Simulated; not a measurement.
# Single-point calculation, with input and output: Cu

System: Cu (slab, 3 atoms in the cell).
Method: DFT, PBE, plane waves, PAW, no spin polarisation.

The structure derives from an entry of the Crystallography Open Database. Figures and captions count atoms from 1; the log counts them from 0 in places.

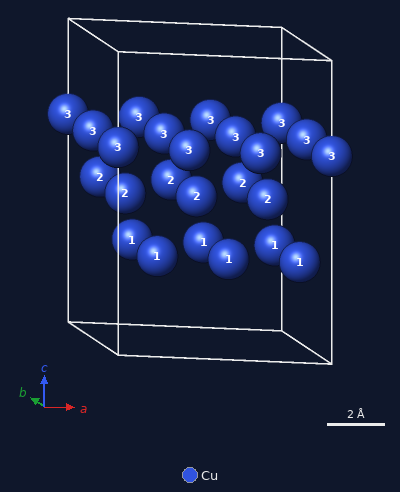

Figure 1. The structure as given in the input (spheres-only view of the 3 × 2 repeat of the cell, with the vacuum cut short, seen slightly off an axis; atoms are numbered from 1 in the order of the input). An atom can appear more than once, as a periodic image.

**Key numbers**

- outcome: converged
- electrons treated: 57
- free energy: −19874.5289 eV
- Fermi energy: 2.671 eV
- gap on the k-point mesh: none (metallic)
- largest force (length of the vector): 0.006 eV/Å
- hardware: 4 threads of Arm Neoverse V1, 24 GiB of memory available, shared host
- wall time: 3 s (CPU time 11 s)
- peak memory: 0.36 GiB

**Remarks**

Settings noted for this run: accuracy set to low; scf.occupations.method set to fermi_dirac (from gaussian); scf.occupations.width set to 0.001 (from 0.1); basis.ecutwfc removed. These settings are looser than, or depart from, a standard set-up, so the numbers are not reference values for this system. The input asks for low accuracy.

**The input**
```yaml
crystal:
  lattice:
    - [2.5666196361, 0.0, 0.0]
    - [-1.283309818, 2.2227578067, 0.0]
    - [0.0, 0.0, 18.1912723148]
  atoms:
    - { symbol: Cu, position: [0.6666666667, 0.3333333333, 0.3847999128] }
    - { symbol: Cu, position: [0.3333333333, 0.6666666667, 0.4981368827] }
    - { symbol: Cu, position: [0.0, 0.0, 0.6114816024] }
kpoints:
  mp_grid: { grid: [12, 12, 1] }
hamiltonian:
  xc: pbe
scf:
  occupations: { method: fermi_dirac, width: 0.001 }
output:
  forces: true
  eigenvalues: true
efield:
  axis: 3
  dipole_correction: true
  ramp_width: 0.04
accuracy: low
```

Launched with:
```bash
dft run input.yaml --threads 4 --pin off --max-ram 12288MiB --backend cpu --events-out ev --progress --plain --runs-dir out
```

**Log**
```
Engine: dft, aarch64-unknown-linux-gnu
Pseudopotentials: kind: paw
Pseudopotential: Cu, paw, valence charge 19, recommended cutoff 420 eV (normal), Cu.paw
Functional definition: PBE
  parameter kappa = 0.804
  parameter beta = 0.06672455060314922
  exchange = pbe_x(kappa = kappa, mu = beta*pi^2/3)
  correlation = pbe_c(beta = beta)
Crystal: 3 atoms, lattice volume = 103.781 Å³
Basis set: ecut = 420 eV, 2071 PW (Γ), exchange–correlation on 36×36×250 points (8 copies of the dense FFT grid, shifted against one another)
Bands: 35, of which v1, the nominal top of the filled ones, is band 29 counted from 1 (28 counted from 0)
Symmetry: 6 space group operations
Space group: P3m1 (ITA 156), of the structure as read, at distance tolerance 4.7e-5 Å
k-points: 19 of 144 (time reversal used)
Non-local potential: Cu, projectors of the file, l = 0: 3, l = 1: 2, l = 2: 3, l = 3: 1
PAW form: soft (Blöchl's): semilocal exchange-correlation on the pseudo side does not see the compensation charge
PAW one-centre angular grid: Cu, 590 points (default); XC on 64 Gauss nodes
Initial density: superposition of atomic densities (neutral atoms: chi_scale 0, normalization atom), corrected by the library's trained network
Initial wavefunctions: pseudopotential atomic-orbital guess
Functional: x = pbe(κ = 0.804, μ = 0.2195149727645171), c = pbe(β = 0.06672455060314922)
SCF iter   1: F=—  HF=-19874.528556 eV  |F-HF|=—  |Δ(HF+E_count)|=         —  Δρ=2.39e-3  dr2=6.60e-3  ethr=1.77e-3  p=0.000 e·Å  D=2.06e-5 V/Å  ΔV_dip=-0.00 eV  dr2_dipole=1.19e-7  V_vac-E_F(+/−)=4.81/4.81 eV  ⟨swp⟩=8.2  Hψ=3014  notcnv=0
efield: sawtooth ramp at fractional position 0.9781 (placed from the atoms, in the widest stretch of the axis that holds none; the zero of the levels goes with the place), width 0.0400; the density the first Hamiltonian is built on has a dipole p = 0.000 e·Å; the dipole correction subtracts the counter field D = 2.06e-5 V/Å, which shifts the + side's vacuum level by -0.00 eV against the − side's; the planar-averaged density in the ramp window peaks in size at 9.6e-5 e/Å³
preconditioner: auto → LDOS  [insulator: Δε(μ)=0.005 eV  Ē_g=8.424 eV  σ=0.001 eV  W_gap=0.77  n_scr=14 (ndim 8)  ℏωp=20.9 eV  f_vac=0.603  D(μ)=32.17/eV (n_scr^D=696)  ε∞_Penn≈7.2  β→1.0]
SCF iter   2: F=—  HF=-19874.527186 eV  |F-HF|=—  |Δ(HF+E_count)|=   1.37e-3  Δρ=2.33e-3  dr2=4.70e-3  ethr=1.16e-5  p=0.000 e·Å  D=1.91e-5 V/Å  ΔV_dip=-0.00 eV  dr2_dipole=2.08e-8  V_vac-E_F(+/−)=4.72/4.72 eV  ⟨swp⟩=3.8  Hψ=1643  notcnv=0  defer=28
SCF iter   3: F=—  HF=-19874.528708 eV  |F-HF|=—  |Δ(HF+E_count)|=   1.52e-3  Δρ=1.29e-3  dr2=2.49e-3  ethr=8.24e-6  p=0.000 e·Å  D=1.86e-5 V/Å  ΔV_dip=-0.00 eV  dr2_dipole=1.31e-8  V_vac-E_F(+/−)=4.71/4.71 eV  ⟨swp⟩=2.7  Hψ=1067  notcnv=0  defer=28
SCF iter   4: F=—  HF=-19874.528523 eV  |F-HF|=—  |Δ(HF+E_count)|=   1.85e-4  Δρ=1.05e-3  dr2=2.56e-3  ethr=4.37e-6  p=0.000 e·Å  D=1.42e-5 V/Å  ΔV_dip=-0.00 eV  dr2_dipole=2.24e-8  V_vac-E_F(+/−)=4.71/4.71 eV  ⟨swp⟩=2.7  Hψ=1047  notcnv=0  defer=28
SCF iter   5: F=—  HF=-19874.528904 eV  |F-HF|=—  |Δ(HF+E_count)|=   3.82e-4  Δρ=1.39e-3  dr2=2.84e-3  ethr=4.37e-6  p=0.000 e·Å  D=1.26e-5 V/Å  ΔV_dip=-0.00 eV  dr2_dipole=3.06e-8  V_vac-E_F(+/−)=4.71/4.71 eV  ⟨swp⟩=2.5  Hψ=757  notcnv=0  defer=28
SCF iter   6: F=—  HF=-19874.529161 eV  |F-HF|=—  |Δ(HF+E_count)|=   2.56e-4  Δρ=1.51e-3  dr2=3.04e-3  ethr=4.37e-6  p=0.000 e·Å  D=1.49e-5 V/Å  ΔV_dip=-0.00 eV  dr2_dipole=2.54e-8  V_vac-E_F(+/−)=4.70/4.70 eV  ⟨swp⟩=2.5  Hψ=759  notcnv=0  defer=28
SCF iter   7: F=—  HF=-19874.529127 eV  |F-HF|=—  |Δ(HF+E_count)|=   3.35e-5  Δρ=1.08e-3  dr2=1.93e-3  ethr=4.37e-6  p=0.000 e·Å  D=1.43e-5 V/Å  ΔV_dip=-0.00 eV  dr2_dipole=2.61e-8  V_vac-E_F(+/−)=4.69/4.69 eV  ⟨swp⟩=2.6  Hψ=760  notcnv=0  defer=28
SCF iter   8: F=—  HF=-19874.529028 eV  |F-HF|=—  |Δ(HF+E_count)|=   9.97e-5  Δρ=7.14e-4  dr2=1.32e-3  ethr=3.38e-6  p=0.000 e·Å  D=1.55e-5 V/Å  ΔV_dip=-0.00 eV  dr2_dipole=2.68e-8  V_vac-E_F(+/−)=4.69/4.69 eV  ⟨swp⟩=2.2  Hψ=735  notcnv=0  defer=28
SCF iter   9: F=—  HF=-19874.528990 eV  |F-HF|=—  |Δ(HF+E_count)|=   3.73e-5  Δρ=8.33e-4  dr2=1.24e-3  ethr=2.31e-6  p=0.000 e·Å  D=2.23e-6 V/Å  ΔV_dip=-0.00 eV  dr2_dipole=2.44e-8  V_vac-E_F(+/−)=4.69/4.69 eV  ⟨swp⟩=2.5  Hψ=790  notcnv=0  defer=28
SCF iter  10: F=—  HF=-19874.528908 eV  |F-HF|=—  |Δ(HF+E_count)|=   8.25e-5  Δρ=7.50e-4  dr2=6.96e-4  ethr=2.18e-6  p=-0.000 e·Å  D=-1.75e-5 V/Å  ΔV_dip=0.00 eV  dr2_dipole=2.20e-8  V_vac-E_F(+/−)=4.70/4.70 eV  ⟨swp⟩=2.6  Hψ=808  notcnv=0  defer=28
SCF iter  11: F=—  HF=-19874.528774 eV  |F-HF|=—  |Δ(HF+E_count)|=   1.34e-4  Δρ=4.32e-4  dr2=1.67e-4  ethr=1.22e-6  p=-0.000 e·Å  D=-2.22e-5 V/Å  ΔV_dip=0.00 eV  dr2_dipole=1.90e-8  V_vac-E_F(+/−)=4.70/4.70 eV  ⟨swp⟩=2.6  Hψ=877  notcnv=0  defer=28
SCF iter  12: F=—  HF=-19874.528815 eV  |F-HF|=—  |Δ(HF+E_count)|=   4.08e-5  Δρ=4.82e-4  dr2=2.23e-4  ethr=2.92e-7  p=-0.000 e·Å  D=-1.36e-5 V/Å  ΔV_dip=0.00 eV  dr2_dipole=8.78e-9  V_vac-E_F(+/−)=4.70/4.70 eV  ⟨swp⟩=2.8  Hψ=888  notcnv=0  defer=28
SCF iter  13: F=—  HF=-19874.528850 eV  |F-HF|=—  |Δ(HF+E_count)|=   3.57e-5  Δρ=3.78e-4  dr2=1.09e-4  ethr=2.92e-7  p=0.000 e·Å  D=5.70e-6 V/Å  ΔV_dip=-0.00 eV  dr2_dipole=6.59e-9  V_vac-E_F(+/−)=4.71/4.71 eV  ⟨swp⟩=3.1  Hψ=812  notcnv=0  defer=28
SCF iter  14: F=—  HF=-19874.528895 eV  |F-HF|=—  |Δ(HF+E_count)|=   4.44e-5  Δρ=2.11e-4  dr2=2.14e-5  ethr=1.91e-7  p=0.000 e·Å  D=1.63e-5 V/Å  ΔV_dip=-0.00 eV  dr2_dipole=2.08e-8  V_vac-E_F(+/−)=4.71/4.71 eV  ⟨swp⟩=3.6  Hψ=940  notcnv=0  defer=28
SCF iter  15: F=—  HF=-19874.528918 eV  |F-HF|=—  |Δ(HF+E_count)|=   2.36e-5  Δρ=1.04e-4  dr2=5.30e-6  ethr=3.76e-8  p=0.000 e·Å  D=1.71e-5 V/Å  ΔV_dip=-0.00 eV  dr2_dipole=1.73e-8  V_vac-E_F(+/−)=4.70/4.70 eV  ⟨swp⟩=3.3  Hψ=1132  notcnv=0  defer=28
SCF iter  16: F=—  HF=-19874.528932 eV  |F-HF|=—  |Δ(HF+E_count)|=   1.38e-5  Δρ=8.09e-5  dr2=3.64e-6  ethr=9.30e-9  p=0.000 e·Å  D=1.16e-5 V/Å  ΔV_dip=-0.00 eV  dr2_dipole=1.25e-8  V_vac-E_F(+/−)=4.71/4.71 eV  ⟨swp⟩=2.9  Hψ=1090  notcnv=0  defer=28
SCF iter  17: F=—  HF=-19874.528938 eV  |F-HF|=—  |Δ(HF+E_count)|=   5.88e-6  Δρ=2.78e-5  dr2=3.22e-7  ethr=6.39e-9  p=0.000 e·Å  D=1.17e-5 V/Å  ΔV_dip=-0.00 eV  dr2_dipole=8.67e-9  V_vac-E_F(+/−)=4.71/4.71 eV  ⟨swp⟩=2.9  Hψ=1091  notcnv=0  defer=28
SCF iter  18: F=—  HF=-19874.528941 eV  |F-HF|=—  |Δ(HF+E_count)|=   2.90e-6  Δρ=2.02e-5  dr2=2.63e-7  ethr=5.64e-10  p=0.000 e·Å  D=9.82e-6 V/Å  ΔV_dip=-0.00 eV  dr2_dipole=9.96e-9  V_vac-E_F(+/−)=4.71/4.71 eV  ⟨swp⟩=2.7  Hψ=1067  notcnv=0  defer=28
SCF iter  19: F=-19874.528942 eV  HF=-19874.528942 eV  |F-HF|=7.10e-7  |Δ(HF+E_count)|=   6.29e-7  Δρ=8.71e-6  dr2=4.35e-8  ethr=1.75e-10  p=0.000 e·Å  D=1.33e-5 V/Å  ΔV_dip=-0.00 eV  dr2_dipole=7.08e-9  V_vac-E_F(+/−)=4.71/4.71 eV  ⟨swp⟩=9.9  Hψ=3083  notcnv=0
SCF 1 converged in 19 iterations: F = -19874.528942 eV  dr2 = 4.35e-8
  greatest PAW one-centre occupation: 1.000 electrons in one spin orbital (limit 2), on the Cu atom at site 2 (counted from 0), in its partial waves of l = 0
```

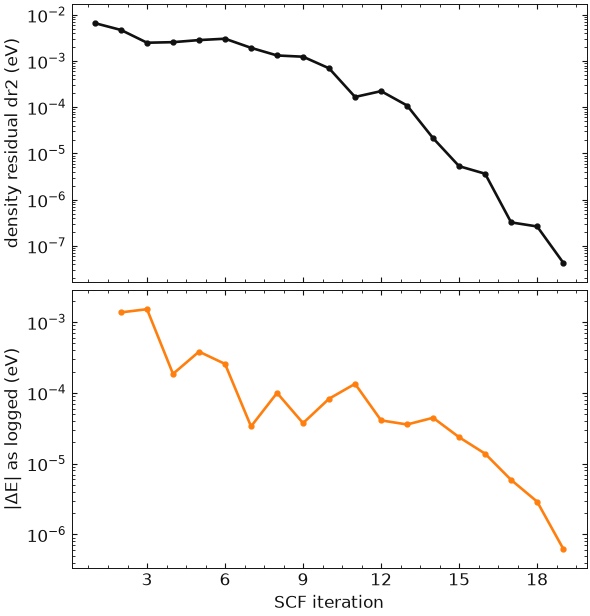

Figure 2. Convergence of the self-consistent field: density residual dr2 and size of the energy change against the SCF iteration. The residual falls almost steadily, with no more than small rises.

```
SCF converged after 19 iterations
Free energy (F): -19874.528942 eV
Harris-Foulkes:  -19874.528942 eV  (|F-HF|=7.10e-7)
Internal energy: -19874.528837 eV  (E = F + TS)
E sigma→0 (E₀):  -19874.528890 eV
Entropy (-TS):   -0.000105 eV (-0.035 meV/atom)
Fermi energy:    2.671012 eV
Dipole field:    D = -0.000144 V/Å  (p = -0.000082 e·Å, saw-weighted, corrected)
Work function:   Φ+ = 4.7074 eV   Φ− = 4.7047 eV
Levels:          The Fermi level and band energies are counted from a zero that moves with the ramp; work functions are not
--- Per-component energies (eV) ---
  E_band       = -1867.796885
  E_kinetic    = 898.488155
  E_local      = -83313.137264  (includes V_loc(G=0)·N_el)
  E_nonlocal   = 1173.736632
  E_hartree    = 40539.905747
  E_xc         = -266.329644
  E_vxc        = -343.457083  (∫ρ·V_xc dr)
  E_paw        = -4992.769249  (= ΣΔE_a)
  E_vpaw       = -1363.225193  (= ΣTr[D̂ρ^β])
  E_aug_tail   = 0.000818  (compensation charges beyond the density's cutoff)
  E_efield     = 0.000000  (sawtooth field / dipole correction)
  E_vefield    = -0.000000  (∫n·V_field dr)
  E_ewald      = 26085.575969
  E_smearing   = -0.000105  (= −TS)
  E_closure    = -0.000000  (closes the sum)
  Σ components = -19874.528942   (vs F -19874.528942, Δ=0.00e0)
--- Forces (eV/Å), atoms counted from 1 ---
  atom   1  Cu    -0.00000000     0.00000000     0.00499431
  atom   2  Cu     0.00000000     0.00000000     0.00054174
  atom   3  Cu     0.00000000     0.00000000    -0.00553811
  max |Σ_I F_I| component: 2.06e-6 eV/Å
--- Band table (eV; the first three rows and the last of 19) ---
  k-point 0: bands = ["-109.8684", "-109.5948", "-109.5946", "-67.2471", "-67.2031", "-67.2031", "-66.9506", "-66.9449", "-66.9379", "-66.9379", "-66.9377", "-66.9377", "-5.9603", "-3.9267", "-2.4385", "-0.2510", "-0.2510", "-0.2363", "-0.1728", "-0.0260", "-0.0260", "0.1223", "0.1223", "0.6145", "0.6145", "0.8995", "0.8995", "1.1400", "1.1400", "1.1877", "2.6477", "6.8120", "7.4665", "8.1731", "10.3803"]
  k-point 1: bands = ["-109.8678", "-109.5942", "-109.5941", "-67.2463", "-67.2085", "-67.2044", "-66.9499", "-66.9449", "-66.9430", "-66.9428", "-66.9392", "-66.9390", "-5.7415", "-3.7217", "-2.2760", "-0.3811", "-0.2493", "-0.2274", "-0.1777", "0.0084", "0.0229", "0.0921", "0.1981", "0.5469", "0.5965", "0.6752", "0.8981", "0.9122", "1.1420", "1.5879", "3.1472", "7.0048", "7.6843", "8.3594", "10.5891"]
  k-point 2: bands = ["-109.8662", "-109.5926", "-109.5925", "-67.2440", "-67.2231", "-67.2081", "-66.9573", "-66.9570", "-66.9478", "-66.9437", "-66.9428", "-66.9426", "-5.1040", "-3.1471", "-1.8486", "-0.6017", "-0.4458", "-0.2585", "-0.0525", "0.0130", "0.0695", "0.1270", "0.3241", "0.4102", "0.4860", "0.6056", "0.8542", "0.8854", "1.1482", "2.2164", "4.2172", "7.5823", "8.3355", "8.9246", "11.2137"]
  k-point 18: bands = ["-109.8586", "-109.5852", "-109.5850", "-67.2591", "-67.2591", "-67.2333", "-66.9928", "-66.9924", "-66.9923", "-66.9905", "-66.9394", "-66.9393", "-1.1678", "-1.1220", "-1.1218", "-0.9540", "-0.9538", "-0.2973", "-0.0197", "-0.0196", "0.0103", "0.0324", "0.5901", "0.5902", "1.0111", "1.0111", "1.0742", "6.3305", "6.3305", "6.7327", "7.4142", "8.7612", "8.7613", "10.7262", "10.7262"]
```
